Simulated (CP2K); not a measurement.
**Energy of AlRu along an even scaling of the cell**

System: AlRu (Pm-3m, 2 atoms in the cell).
Method: Kohn-Sham DFT of a periodic cell, r2SCAN, GTH-SCAN with UZH-TZVP basis, no spin polarisation (CP2K 2026.2).

The 6 runs differ only in the geometry, by an even scaling of the cell at fixed fractional positions. The structure derives from an entry of the Crystallography Open Database.

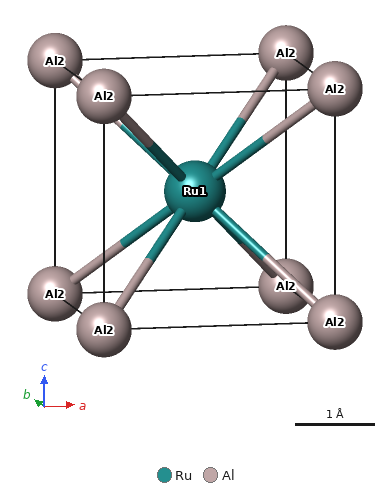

Figure 1. The structure of run 4 (ball-and-stick view of the cell of the calculation, seen slightly off an axis; atoms are numbered from 1 in the order of the input). An atom can appear more than once, as a periodic image.

**Input of run 4**
```
&GLOBAL
  PROJECT alru_eos
  RUN_TYPE ENERGY_FORCE
  PRINT_LEVEL LOW
&END GLOBAL
&FORCE_EVAL
  METHOD QS
  STRESS_TENSOR ANALYTICAL
  &DFT
    BASIS_SET_FILE_NAME BASIS_MOLOPT_UZH
    POTENTIAL_FILE_NAME POTENTIAL_UZH
    WFN_RESTART_FILE_NAME previous-RESTART.kp
    &MGRID
      CUTOFF 675
      REL_CUTOFF 60
      NGRIDS 5
    &END MGRID
    &QS
      METHOD GPW
      EPS_DEFAULT 1.0E-10
    &END QS
    &KPOINTS
      SCHEME MONKHORST-PACK 9 9 9
      GAMMA_CENTERED T
      SYMMETRY T
      SYMMETRY_BACKEND SPGLIB
    &END KPOINTS
    &SCF
      SCF_GUESS RESTART
      EPS_SCF 1.0E-6
      MAX_SCF 100
      ADDED_MOS 13
      CHOLESKY OFF
      EPS_EIGVAL 1.0E-7
      &DIAGONALIZATION ON
        ALGORITHM STANDARD
      &END DIAGONALIZATION
      &MIXING ON
        METHOD BROYDEN_MIXING
        ALPHA 0.4
        BETA 1.5
        NBUFFER 8
      &END MIXING
      &SMEAR ON
        METHOD FERMI_DIRAC
        ELECTRONIC_TEMPERATURE 580.23
      &END SMEAR
    &END SCF
    &XC
      &XC_FUNCTIONAL
        &MGGA_X_R2SCAN
        &END MGGA_X_R2SCAN
        &MGGA_C_R2SCAN
        &END MGGA_C_R2SCAN
      &END XC_FUNCTIONAL
    &END XC
    &PRINT
      &KPOINTS ON
      &END KPOINTS
      &MULLIKEN ON
      &END MULLIKEN
      &MO ON
        ENERGIES T
        OCCUPATION_NUMBERS T
        &EACH
          QS_SCF 0
        &END EACH
        ADD_LAST NUMERIC
      &END MO
    &END PRINT
  &END DFT
  &SUBSYS
    &CELL
      ABC 3.0114124979 3.0114124979 3.0114124979
      ALPHA_BETA_GAMMA 90.0000000000 90.0000000000 90.0000000000
      PERIODIC XYZ
    &END CELL
    &COORD
      SCALED
      Ru  0.5000000000 0.5000000000 0.5000000000
      Al  0.0000000000 0.0000000000 0.0000000000
    &END COORD
    &KIND Ru
      BASIS_SET TZVP-MOLOPT-SCAN-GTH-q16
      POTENTIAL GTH-SCAN-q16
    &END KIND
    &KIND Al
      BASIS_SET TZVP-MOLOPT-SCAN-GTH-q3
      POTENTIAL GTH-SCAN-q3
    &END KIND
    &PRINT
      &ATOMIC_COORDINATES ON
      &END ATOMIC_COORDINATES
      &CELL ON
      &END CELL
    &END PRINT
  &END SUBSYS
  &PRINT
    &FORCES ON
    &END FORCES
    &STRESS_TENSOR ON
    &END STRESS_TENSOR
  &END PRINT
&END FORCE_EVAL
```

Command:
```bash
OMP_NUM_THREADS=1 cp2k.psmp -i alru_eos.inp -o alru_eos.out
```

Run 2 differs from it as follows:
```diff
-      ABC 3.0114124979 3.0114124979 3.0114124979
+      ABC 2.9511680166 2.9511680166 2.9511680166
```

**Results, with one run withheld**

| run | volume per atom (Å³) | free energy per atom, from the lowest run given (meV) | pressure (GPa) |
| --- | --- | --- | --- |
| 1 | 12.584 | 60.10 | 20.26 |
| 2 | 12.851 | ? | ? |
| 3 | 13.119 | 12.23 | 8.57 |
| 4 | 13.655 | 0.00 | −0.93 |
| 5 | 13.922 | 5.00 | −4.98 |
| 6 | 14.190 | 16.43 | −8.64 |

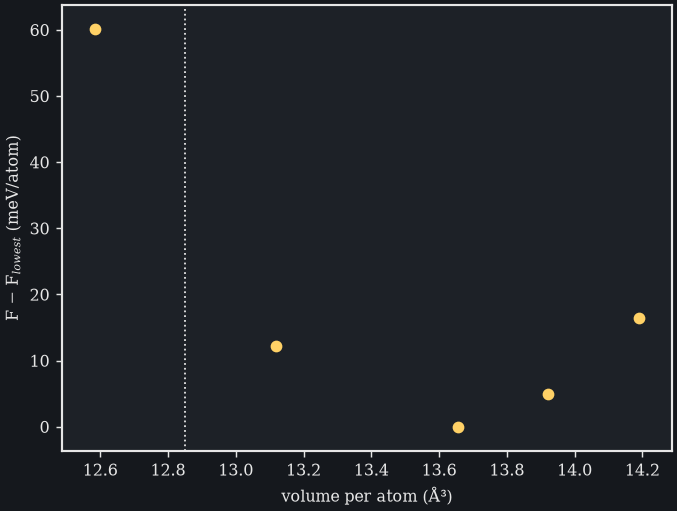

Figure 2. Free energy per atom of the runs given; the dotted line marks run 2.

Fit the runs given and predict run 2.

A cubic polynomial in V^(−2/3) (the Birch–Murnaghan form), fitted to the 5 runs given, misses them by under 0.01 meV per atom. With x = V^(−2/3) − 0.17661 Å⁻², it reads F = 0.60699 + 1470.3 x + 6.9154e+05 x² + 1.0756e+06 x³ (meV per atom). At run 2 it gives 31.25 meV per atom, and the run itself gives 31.11. The slope of the fit gives a pressure −dF/dV of 14.24 GPa there, and the run prints 14.12 GPa. The two needn't agree exactly: the fit is approximate, and the printed stress is taken on a finite basis. The fit has its minimum at 13.596 Å³ per atom, where V d²F/dV² gives 222 GPa: the bulk modulus at this level, since symmetry fixes the shape and the positions.

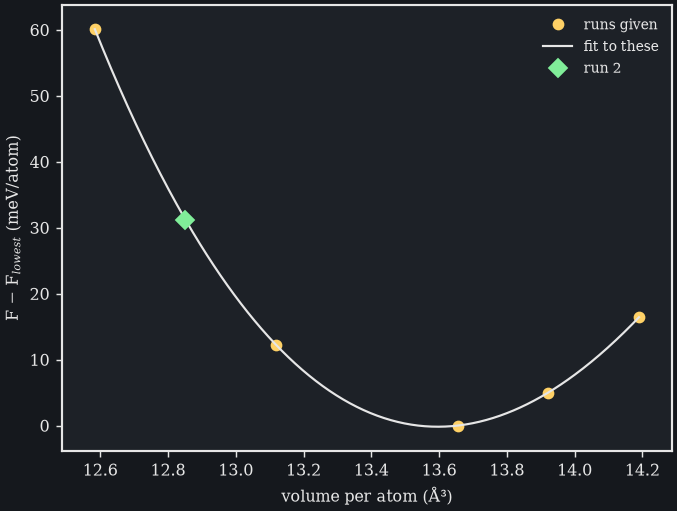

Figure 3. The fit and the withheld run.

**Some lines of the output (run 2)**
```
[...]
 CELL| Volume [angstrom^3]:                                            25.702881
 CELL_REF| Volume [angstrom^3]:                                        25.702881
                        Smear method:                                FERMI_DIRAC
  Step     Update method      Time    Convergence         Total energy    Change
  Fermi energy:                                                 0.50849940690270
  Total energy:                                               -94.53081626812515
  Total energy (extrapolated to T->0):                        -94.53057485567541
 MO| E(Fermi):            0.508499 a.u.         13.836973 eV
```

Run times: 6 timed runs behind this (r2SCAN single point; inputs of 2 atoms) took 82 s to 2.1 min of wall time each (median 1.7 min), on one thread of Arm Neoverse V2. The hosts were shared with other jobs.
